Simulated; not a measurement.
Geometry relaxation of MoSe₂ (part 1 of 3)

System: MoSe₂ (P-3m1, 6 atoms in the cell).
Method: DFT PBEsol+D3(BJ), scalar-relativistic, plane waves, PAW, PAW set soft_1, no spin polarisation.

The structure derives from a Materials Project entry. Figures and captions count atoms from 1; the log counts them from 0 in places.

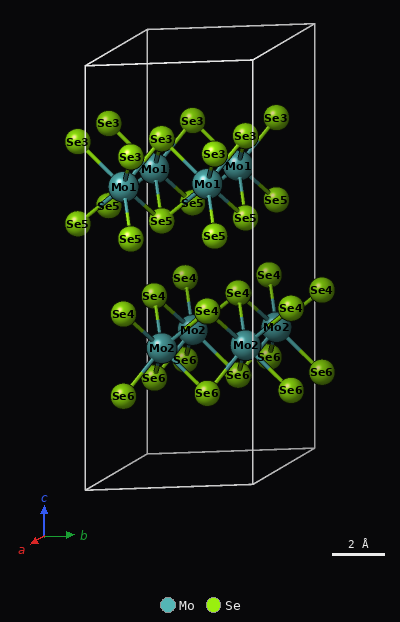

**Figure 1.** The input geometry (ball-and-stick view of the 2 × 2 repeat of the cell, with the vacuum cut short, seen slightly off an axis; bonded neighbours outside the cell are drawn too; atoms are numbered from 1 in the order of the input). An atom can appear more than once, as a periodic image. Near neighbours in the periodic cell (some may lie outside the picture): Mo has 6 Se at 2.53 Å; Se has 3 Mo at 2.53 Å.

## Input file
```yaml
crystal:
  lattice:
    - [3.3210629485, 0.0, 0.0]
    - [-1.6605314743, 2.876124881, 0.0]
    - [0.0, 0.0, 22.89380692]
  atoms:
    - { symbol: Mo, position: [0.66666667, 0.33333333, 0.14803655] }
    - { symbol: Mo, position: [0.33333333, 0.66666667, 0.85196345] }
    - { symbol: Se, position: [0.33333333, 0.66666667, 0.22023794] }
    - { symbol: Se, position: [0.66666667, 0.33333333, 0.92423917] }
    - { symbol: Se, position: [0.33333333, 0.66666667, 0.07576083] }
    - { symbol: Se, position: [0.66666667, 0.33333333, 0.77976206] }
basis:
  ecutwfc: 420
kpoints:
  mp_grid: { grid: [9, 9, 2] }
hamiltonian:
  xc: pbesol
  pseudopotentials: { kind: paw, paw: { folder: soft_1 } }
  dispersion: d3bj
scf:
  occupations: { method: gaussian, width: 0.02 }
output:
  forces: true
  stress: true
  eigenvalues: true
  write_density: true
  write_potential: true
  elf: true
  volumetric_format: npy
relax:
  adjacent_minimum: "off"
  f_tol: 0.005
  max_steps: 80
  cell: { stress_tol: 0.05 }
```

Command:
```bash
dft run input.yaml --threads 2 --pin off --max-ram 4096MiB --backend cpu --events-out ev --progress --plain --runs-dir out
```

## Log
```
Warning: [file] the record states the generating functional pbe (its physics header spells it `PBE`), which answers neither for hamiltonian.xc's functional nor for the pbesol family's — results may be inconsistent (PPs are generated against a specific XC)
Warning: [file] the record states the generating functional pbe (its physics header spells it `PBE`), which answers neither for hamiltonian.xc's functional nor for the pbesol family's — results may be inconsistent (PPs are generated against a specific XC)
Engine: dft, aarch64-unknown-linux-gnu
Pseudopotentials: kind: paw
Pseudopotential: Mo, paw, valence charge 14, recommended cutoff 420 eV (normal), [file]
Pseudopotential: Se, paw, valence charge 16, recommended cutoff 420 eV (normal), [file]
Functional definition: PBEsol
  exchange = pbesol_x
  correlation = pbesol_c
Crystal: 6 atoms, lattice volume = 218.677 Å³
Basis set: ecut = 420 eV, 4337 PW (Γ), exchange–correlation on 48×48×320 points (8 copies of the dense FFT grid, shifted against one another)
Bands: 56, of which v1, the nominal top of the filled ones, is band 46 counted from 1 (45 counted from 0)
Symmetry: 12 space group operations
Space group: P-3m1 (ITA 164), of the structure as read, at distance tolerance 6.0e-5 Å
k-points: 24 of 162
Non-local potential: Mo, projectors of the file, l = 0: 3, l = 1: 2, l = 2: 2, l = 3: 1
Non-local potential: Se, projectors of the file, l = 0: 2, l = 1: 2, l = 2: 3, l = 3: 1
PAW form: soft (Blöchl's): semilocal exchange-correlation on the pseudo side does not see the compensation charge
PAW frozen core: Mo, regenerated for the run's functional, and the local potential with it (the file was generated under x = pbe(κ = 0.804, μ = 0.2195149727645171), c = pbe(β = 0.06672455060314922))
PAW frozen core: Se, regenerated for the run's functional, and the local potential with it (the file was generated under x = pbe(κ = 0.804, μ = 0.2195149727645171), c = pbe(β = 0.06672455060314922))
PAW one-centre angular grid: Mo, 590 points (default); XC on 64 Gauss nodes
PAW one-centre angular grid: Se, 590 points (default); XC on 64 Gauss nodes
Initial density: superposition of atomic densities (neutral atoms: chi_scale 0, normalization atom)
Initial wavefunctions: pseudopotential atomic-orbital guess
Functional: x = pbesol(κ = 0.804, μ = 0.12345679012345678), c = pbesol(β = 0.046)
SCF iter   1: F=—  HF=-31500.304757 eV  |F-HF|=—  |Δ(HF+E_count)|=         —  Δρ=5.37e-2  dr2=9.35e0  ethr=3.10e-3  ⟨swp⟩=8.1  Hψ=5282  notcnv=0
preconditioner: auto → Resta (q_TF=auto, 2.362 Å⁻¹)  ε∞=3.8  [insulator: Δε(μ)=1.379 eV  Ē_g=9.002 eV  σ=0.020 eV  W_gap=1.00  n_scr=58 (ndim 8)  ℏωp=15.1 eV  f_vac=0.423  D(μ)=0.00/eV (n_scr^D=0)  ε∞_Penn≈3.8  vacuum switching on, ρ_ref=5.9e-3 e/Å³]
SCF iter   2: F=—  HF=-31498.783614 eV  |F-HF|=—  |Δ(HF+E_count)|=    1.52e0  Δρ=2.52e-2  dr2=4.85e0  ethr=3.10e-3  ⟨swp⟩=3.6  Hψ=2928  notcnv=0  defer=48
SCF iter   3: F=—  HF=-31498.219609 eV  |F-HF|=—  |Δ(HF+E_count)|=   5.64e-1  Δρ=1.37e-2  dr2=4.41e-1  ethr=3.10e-3  ⟨swp⟩=2.3  Hψ=1831  notcnv=0  defer=48
SCF iter   4: F=—  HF=-31498.093975 eV  |F-HF|=—  |Δ(HF+E_count)|=   1.26e-1  Δρ=2.74e-3  dr2=3.21e-2  ethr=4.80e-4  ⟨swp⟩=2.8  Hψ=2031  notcnv=0  defer=48
SCF iter   5: F=—  HF=-31498.092173 eV  |F-HF|=—  |Δ(HF+E_count)|=   1.80e-3  Δρ=9.15e-4  dr2=3.27e-3  ethr=3.49e-5  ⟨swp⟩=3.8  Hψ=2687  notcnv=0  defer=48
SCF iter   6: F=—  HF=-31498.091963 eV  |F-HF|=—  |Δ(HF+E_count)|=   2.09e-4  Δρ=2.49e-4  dr2=2.47e-4  ethr=3.55e-6  ⟨swp⟩=2.3  Hψ=2387  notcnv=0  defer=48
SCF iter   7: F=—  HF=-31498.092133 eV  |F-HF|=—  |Δ(HF+E_count)|=   1.70e-4  Δρ=2.14e-4  dr2=2.19e-4  ethr=2.69e-7  ⟨swp⟩=2.4  Hψ=2581  notcnv=0  defer=48
SCF iter   8: F=—  HF=-31498.092125 eV  |F-HF|=—  |Δ(HF+E_count)|=   8.92e-6  Δρ=9.36e-5  dr2=9.69e-5  ethr=2.38e-7  ⟨swp⟩=2.0  Hψ=1484  notcnv=0  defer=48
SCF iter   9: F=—  HF=-31498.092024 eV  |F-HF|=—  |Δ(HF+E_count)|=   1.01e-4  Δρ=2.59e-5  dr2=2.18e-6  ethr=1.05e-7  ⟨swp⟩=2.0  Hψ=1473  notcnv=0  defer=48
SCF iter  10: F=—  HF=-31498.092025 eV  |F-HF|=—  |Δ(HF+E_count)|=   9.48e-7  Δρ=6.50e-6  dr2=1.49e-7  ethr=2.37e-9  ⟨swp⟩=2.0  Hψ=1720  notcnv=0  defer=48
SCF iter  11: F=-31498.092025 eV  HF=-31498.092025 eV  |F-HF|=2.27e-9  |Δ(HF+E_count)|=   3.56e-8  Δρ=2.26e-6  dr2=1.28e-8  ethr=1.09e-10  ⟨swp⟩=19.1  Hψ=10033  notcnv=0
SCF 1 converged in 11 iterations: F = -31498.092025 eV  dr2 = 1.28e-8
  greatest PAW one-centre occupation: 1.000 electrons in one spin orbital (limit 2), on the Se atom at site 4 (counted from 0), in its partial waves of l = 2
relax step   1: F+E_penalty+E_count = -31498.09202478 eV  Δ(F+E_penalty+E_count) = +0.000e0 eV  max|allowed force component| = 2.310e-1 eV/Å  Δτ_max = 0.0000 Å  P = -3.092 GPa  Ω = 218.677 Å³  (11 SCF iters, dr2 threshold 1.00e-7 eV, accepted)
Crystal: 6 atoms, lattice volume = 195.074 Å³
Basis set: ecut = 420 eV, 3759 PW (Γ), exchange–correlation on 48×48×320 points (8 copies of the dense FFT grid, shifted against one another)
Initial density: handed on by an earlier stage of this run
Initial wavefunctions: those handed on with the density
iter 1 solved again at ethr=2.33e-4 eV; its pass at ethr=3.10e-3 eV (dr2=2.14e-1 eV) is discarded
SCF iter   1: F=—  HF=-31498.272270 eV  |F-HF|=—  |Δ(HF+E_count)|=         —  Δρ=9.29e-3  dr2=2.16e-1  ethr=2.33e-4  ⟨swp⟩=2.5  Hψ=7616  notcnv=0
preconditioner: auto → Resta (q_TF=auto, 2.407 Å⁻¹)  ε∞=4.3  [insulator: Δε(μ)=1.287 eV  Ē_g=8.798 eV  σ=0.020 eV  W_gap=1.00  n_scr=46 (ndim 8)  ℏωp=16.0 eV  f_vac=0.424  D(μ)=0.00/eV (n_scr^D=0)  ε∞_Penn≈4.3  vacuum switching on, ρ_ref=5.6e-3 e/Å³]
SCF iter   2: F=—  HF=-31498.231330 eV  |F-HF|=—  |Δ(HF+E_count)|=   4.09e-2  Δρ=5.00e-3  dr2=5.18e-2  ethr=2.33e-4  ⟨swp⟩=2.8  Hψ=1944  notcnv=0
SCF iter   3: F=—  HF=-31498.223817 eV  |F-HF|=—  |Δ(HF+E_count)|=   7.51e-3  Δρ=2.55e-3  dr2=3.58e-2  ethr=5.63e-5  ⟨swp⟩=3.3  Hψ=2142  notcnv=0
SCF iter   4: F=—  HF=-31498.220565 eV  |F-HF|=—  |Δ(HF+E_count)|=   3.25e-3  Δρ=6.18e-4  dr2=1.08e-3  ethr=3.89e-5  ⟨swp⟩=2.8  Hψ=1776  notcnv=0
SCF iter   5: F=—  HF=-31498.220690 eV  |F-HF|=—  |Δ(HF+E_count)|=   1.26e-4  Δρ=4.48e-4  dr2=1.40e-3  ethr=1.17e-6  ⟨swp⟩=2.6  Hψ=2550  notcnv=0  defer=6
SCF iter   6: F=—  HF=-31498.220547 eV  |F-HF|=—  |Δ(HF+E_count)|=   1.43e-4  Δρ=1.13e-4  dr2=7.82e-5  ethr=1.17e-6  ⟨swp⟩=2.0  Hψ=1548  notcnv=0  defer=6
SCF iter   7: F=—  HF=-31498.220466 eV  |F-HF|=—  |Δ(HF+E_count)|=   8.10e-5  Δρ=4.32e-5  dr2=6.77e-6  ethr=8.50e-8  ⟨swp⟩=2.0  Hψ=2286  notcnv=0  defer=6
SCF iter   8: F=—  HF=-31498.220469 eV  |F-HF|=—  |Δ(HF+E_count)|=   2.54e-6  Δρ=1.74e-5  dr2=9.32e-7  ethr=7.35e-9  ⟨swp⟩=2.0  Hψ=2298  notcnv=0  defer=6
iter 9 did not close the SCF: its close was put off until two iterations running show no level that it waits for move by more than its bar (scf_convergence_deferred on its scf_iter line)
SCF iter   9: F=-31498.220469 eV  HF=-31498.220469 eV  |F-HF|=2.80e-8  |Δ(HF+E_count)|=   6.04e-7  Δρ=4.12e-6  dr2=6.32e-8  ethr=6.52e-10  ⟨swp⟩=14.2  Hψ=10877  notcnv=0
iter 10 did not close the SCF: its close was put off until two iterations running show no level that it waits for move by more than its bar (scf_convergence_deferred on its scf_iter line)
SCF iter  10: F=-31498.220469 eV  HF=-31498.220469 eV  |F-HF|=6.40e-10  |Δ(HF+E_count)|=   4.04e-8  Δρ=1.31e-6  dr2=7.29e-9  ethr=6.87e-11  ⟨swp⟩=8.8  Hψ=9886  notcnv=0
SCF iter  11: F=-31498.220469 eV  HF=-31498.220469 eV  |F-HF|=2.81e-9  |Δ(HF+E_count)|=   3.84e-9  Δρ=5.85e-7  dr2=1.79e-9  ethr=7.92e-12  ⟨swp⟩=7.1  Hψ=9012  notcnv=0
SCF 2 converged in 11 iterations: F = -31498.220469 eV  dr2 = 1.79e-9
relax step   2: F+E_penalty+E_count = -31498.22046928 eV  Δ(F+E_penalty+E_count) = -1.284e-1 eV  max|allowed force component| = 1.345e-1 eV/Å  Δτ_max = 0.1647 Å  P = +1.407 GPa  Ω = 195.074 Å³  energy of the carried Pulay correction = +1.767e-3 eV  (11 SCF iters, dr2 threshold 6.00e-7 eV, accepted)
[... from here on the SCF iterations and repeated set-up lines of each step are left out, up to the last step ...]
SCF 3 converged in 11 iterations: F = -31498.305236 eV  dr2 = 1.92e-9
relax step   3: F+E_penalty+E_count = -31498.30523571 eV  Δ(F+E_penalty+E_count) = -8.477e-2 eV  max|allowed force component| = 2.854e-1 eV/Å  Δτ_max = 0.1942 Å  P = -0.077 GPa  Ω = 200.034 Å³  energy of the carried Pulay correction = +1.379e-3 eV  (11 SCF iters, dr2 threshold 6.00e-7 eV, accepted)
SCF 4 converged in 6 iterations: F = -31498.307505 eV  dr2 = 4.60e-7
relax step   4: F+E_penalty+E_count = -31498.30750492 eV  Δ(F+E_penalty+E_count) = -2.269e-3 eV  max|allowed force component| = 2.895e-1 eV/Å  Δτ_max = 0.0328 Å  P = +0.972 GPa  Ω = 200.210 Å³  energy of the carried Pulay correction = +1.366e-3 eV  (6 SCF iters, dr2 threshold 6.00e-7 eV, accepted)
SCF 5 converged in 11 iterations: F = -31498.317809 eV  dr2 = 2.36e-9
relax step   5: F+E_penalty+E_count = -31498.31780933 eV  Δ(F+E_penalty+E_count) = -1.030e-2 eV  max|allowed force component| = 1.113e-1 eV/Å  Δτ_max = 0.1077 Å  P = -0.725 GPa  Ω = 202.980 Å³  energy of the carried Pulay correction = +1.153e-3 eV  (11 SCF iters, dr2 threshold 6.00e-7 eV, accepted)
SCF 6 converged in 7 iterations: F = -31498.325817 eV  dr2 = 1.99e-7
relax step   6: F+E_penalty+E_count = -31498.32581663 eV  Δ(F+E_penalty+E_count) = -8.007e-3 eV  max|allowed force component| = 4.814e-3 eV/Å  Δτ_max = 0.0290 Å  P = -0.001 GPa  Ω = 199.003 Å³  energy of the carried Pulay correction = +1.459e-3 eV  (7 SCF iters, dr2 threshold 6.00e-7 eV, accepted)
SCF 7 converged in 9 iterations: F = -31498.325880 eV  dr2 = 3.81e-11
relax step   7: F+E_penalty+E_count = -31498.32587957 eV  Δ(F+E_penalty+E_count) = -6.294e-5 eV  max|allowed force component| = 3.573e-3 eV/Å  Δτ_max = 0.0050 Å  P = +0.013 GPa  Ω = 198.760 Å³  energy of the carried Pulay correction = +1.478e-3 eV  (9 SCF iters, accepted)
SCF 8 converged in 11 iterations: F = -31498.326530 eV  dr2 = 2.86e-11
relax step   8: F+E_penalty+E_count = -31498.32653039 eV  Δ(F+E_penalty+E_count) = -6.508e-4 eV  max|allowed force component| = 2.109e-2 eV/Å  Δτ_max = 0.0649 Å  P = +0.128 GPa  Ω = 195.904 Å³  energy of the carried Pulay correction = +1.702e-3 eV  (11 SCF iters, accepted)
SCF 9 converged in 10 iterations: F = -31498.327515 eV  dr2 = 2.48e-9
relax step   9: F+E_penalty+E_count = -31498.32751539 eV  Δ(F+E_penalty+E_count) = -9.850e-4 eV  max|allowed force component| = 5.827e-2 eV/Å  Δτ_max = 0.1217 Å  P = +0.306 GPa  Ω = 190.909 Å³  energy of the carried Pulay correction = +2.101e-3 eV  (10 SCF iters, dr2 threshold 6.70e-8 eV, accepted)
SCF 10 converged in 11 iterations: F = -31498.328831 eV  dr2 = 3.42e-9
relax step  10: F+E_penalty+E_count = -31498.32883075 eV  Δ(F+E_penalty+E_count) = -1.315e-3 eV  max|allowed force component| = 1.155e-1 eV/Å  Δτ_max = 0.1670 Å  P = +0.531 GPa  Ω = 184.542 Å³  energy of the carried Pulay correction = +2.623e-3 eV  (11 SCF iters, dr2 threshold 3.20e-7 eV, accepted)
SCF 11 converged in 11 iterations: F = -31498.331614 eV  dr2 = 6.99e-9
relax step  11: F+E_penalty+E_count = -31498.33161375 eV  Δ(F+E_penalty+E_count) = -2.783e-3 eV  max|allowed force component| = 1.350e-1 eV/Å  Δτ_max = 0.1947 Å  P = +0.636 GPa  Ω = 177.719 Å³  energy of the carried Pulay correction = +3.202e-3 eV  (11 SCF iters, dr2 threshold 6.00e-7 eV, accepted)
SCF 12 converged in 11 iterations: F = -31498.334006 eV  dr2 = 9.32e-9
relax step  12: F+E_penalty+E_count = -31498.33400596 eV  Δ(F+E_penalty+E_count) = -2.392e-3 eV  max|allowed force component| = 3.099e-2 eV/Å  Δτ_max = 0.1932 Å  P = -0.078 GPa  Ω = 174.299 Å³  energy of the carried Pulay correction = +3.499e-3 eV  (11 SCF iters, dr2 threshold 6.00e-7 eV, accepted)
SCF 13 converged in 9 iterations: F = -31498.336756 eV  dr2 = 8.52e-8
relax step  13: F+E_penalty+E_count = -31498.33675576 eV  Δ(F+E_penalty+E_count) = -2.750e-3 eV  max|allowed force component| = 8.950e-2 eV/Å  Δτ_max = 0.1940 Å  P = +0.328 GPa  Ω = 165.499 Å³  energy of the carried Pulay correction = +4.290e-3 eV  (9 SCF iters, dr2 threshold 4.75e-7 eV, accepted)
SCF 14 converged in 9 iterations: F = -31498.346921 eV  dr2 = 5.11e-7
relax step  14: F+E_penalty+E_count = -31498.34692100 eV  Δ(F+E_penalty+E_count) = -1.017e-2 eV  max|allowed force component| = 2.042e-1 eV/Å  Δτ_max = 0.1931 Å  P = +0.579 GPa  Ω = 161.354 Å³  energy of the carried Pulay correction = +4.675e-3 eV  (9 SCF iters, dr2 threshold 6.00e-7 eV, accepted)
SCF 15 converged in 9 iterations: F = -31498.338169 eV  dr2 = 1.25e-7
relax step  15: F+E_penalty+E_count = -31498.33816885 eV  Δ(F+E_penalty+E_count) = +8.752e-3 eV  max|allowed force component| = 3.113e-1 eV/Å  Δτ_max = 0.1508 Å  P = -0.671 GPa  Ω = 158.443 Å³  energy of the carried Pulay correction = +4.950e-3 eV  (9 SCF iters, dr2 threshold 6.00e-7 eV, rejected (line search))
SCF 16 converged in 13 iterations: F = -31498.352436 eV  dr2 = 4.42e-12
relax step  16: F+E_penalty+E_count = -31498.35243613 eV  Δ(F+E_penalty+E_count) = -5.515e-3 eV  max|allowed force component| = 2.163e-2 eV/Å  Δτ_max = 0.0750 Å  P = -0.016 GPa  Ω = 159.779 Å³  energy of the carried Pulay correction = +4.823e-3 eV  (13 SCF iters, accepted)
SCF 17 converged in 10 iterations: F = -31498.356664 eV  dr2 = 1.72e-9
relax step  17: F+E_penalty+E_count = -31498.35666428 eV  Δ(F+E_penalty+E_count) = -4.228e-3 eV  max|allowed force component| = 4.195e-2 eV/Å  Δτ_max = 0.0989 Å  P = +0.113 GPa  Ω = 156.962 Å³  energy of the carried Pulay correction = +5.092e-3 eV  (10 SCF iters, dr2 threshold 2.92e-8 eV, accepted)
SCF 18 converged in 9 iterations: F = -31498.363682 eV  dr2 = 4.55e-8
relax step  18: F+E_penalty+E_count = -31498.36368226 eV  Δ(F+E_penalty+E_count) = -7.018e-3 eV  max|allowed force component| = 7.785e-2 eV/Å  Δτ_max = 0.1442 Å  P = +0.262 GPa  Ω = 153.176 Å³  energy of the carried Pulay correction = +5.460e-3 eV  (9 SCF iters, dr2 threshold 1.10e-7 eV, accepted)
SCF 19 converged in 9 iterations: F = -31498.374830 eV  dr2 = 1.17e-7
```

The PBEsol+D3(BJ) cell relaxation behind this (6 atoms in its input) needed 11 min on 2 threads of Arm Neoverse N1, with a peak memory of 0.68 GiB. The host was shared, and the program was a development build.
